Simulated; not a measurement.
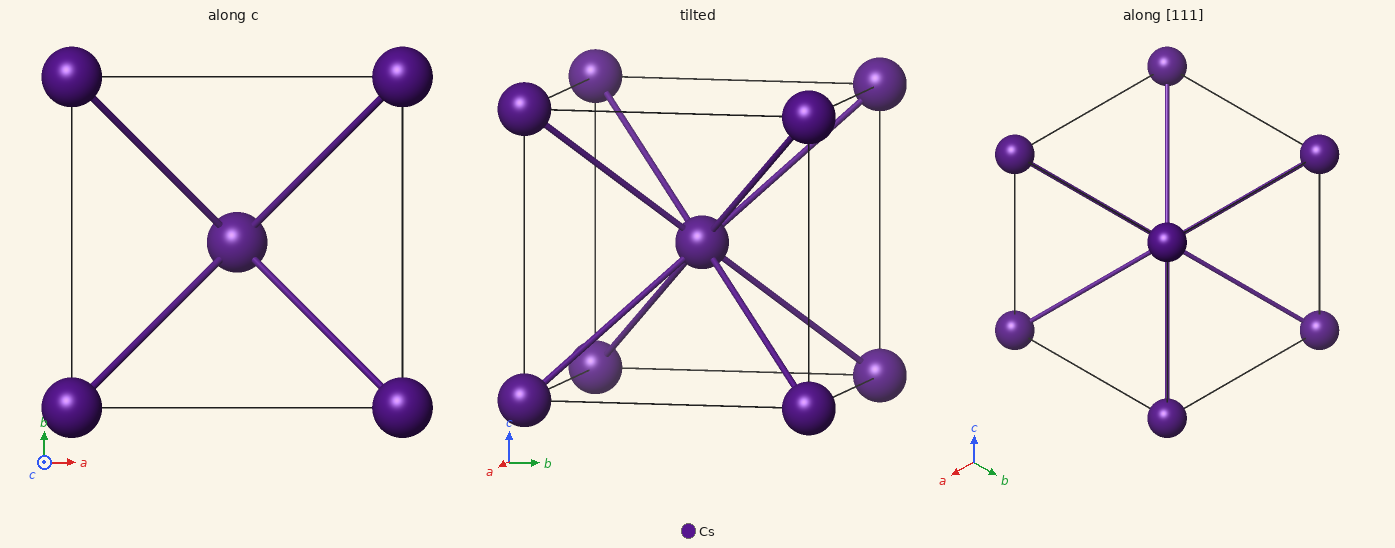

Crystal structure, ball-and-stick style, seen along the c axis, slightly off an axis and along [111]. One conventional unit cell is framed, with atoms on its boundary repeated.

The box has a = 6.004 Å, b = 6.004 Å, c = 6.004 Å, α = 90.00°, β = 90.00°, γ = 90.00°.

Connected in the drawing: Cs–Cs up to 5.82 Å (cut-off distances).

**How many atoms does the cell contain?**

2 (caesium), counting shared atoms by their share.

**State the lattice type.**

Body-centred cubic.

**Determine the space group.**

Im-3m (No. 229), with Cs on 2a.

**Which known structure type is this?**

Body-centred cubic (W type).

**What does the coordination shell of Cs look like?**

Each Cs has eight Cs in a cubic arrangement at about 5.2 Å.

Starting structure: a measured structure from the Crystallography Open Database, with elements exchanged, so it need not be a known form of the compound. The structure drawn was relaxed with the program, DFT PBEsol, scalar-relativistic, plane waves, PAW.

The PBEsol cell relaxation behind this took 6.3 s on one thread of Intel Xeon Platinum 8259CL (Skylake/Cascade Lake), with a peak memory of 0.45 GiB. Launch command: `dft run input.yaml --threads 1 --pin off --max-ram 2560MiB --backend cpu --events-out ev --progress --plain --runs-dir out`. The host was shared, and the program was a development build.
